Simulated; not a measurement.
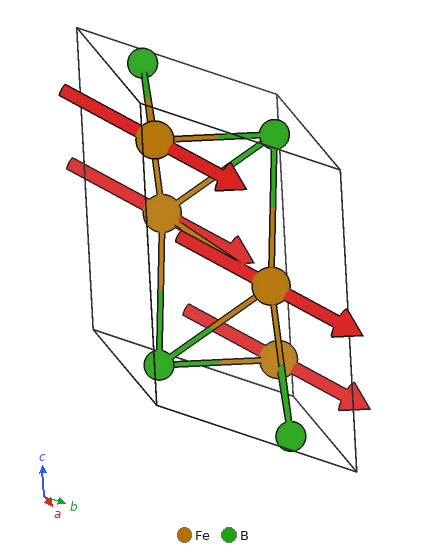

A ball-and-stick rendering, viewed slightly off an axis. Atoms at the boundary of the simulation cell (the box) are drawn once for each face, edge or corner they touch. Arrows are the site magnetic moments above 0.25 μB (those induced on non-metal atoms are left out); longer means larger, in their computed directions (spin part only); red points roughly along the largest moment (counted as +), blue roughly against it and purple across it.

This is the state reached for Fe₂B. All computed values are from DFT PBE, spin-orbit coupling, plane waves, PAW. Settings: a kinetic-energy cutoff of 420 eV, k-grid 10×10×10, Gaussian smearing of 0.05 eV, spinor wavefunctions.

Classify the order and state the moments.

Ferromagnetic (within this cell). Site moments: 4 Fe +1.7 μB. The net spin moment of the whole cell is 6.8 μB.

The structure was taken from a structure based on an entry of the Crystallography Open Database. It was relaxed at fixed volume with DFT PBE, spin-orbit coupling, plane waves, PAW.

At this level of theory the run's own cell isn't at rest (compressed, at 10 GPa), so its distances can differ from those at equilibrium, the more so the softer the solid, and its magnetic state may change on relaxation.

Timing: the PBE fixed-volume relaxation with spin-orbit coupling behind this (6 atoms in its input) took 3.1 min (wall time) on 4 threads of Arm Neoverse V2, with a peak memory of 1.2 GiB. The command was `dft run input.yaml --threads 4 --pin off --max-ram 7168MiB --backend cpu --events-out ev --progress --plain --runs-dir out`. The host was shared, so the time is rough. The program was a development build.
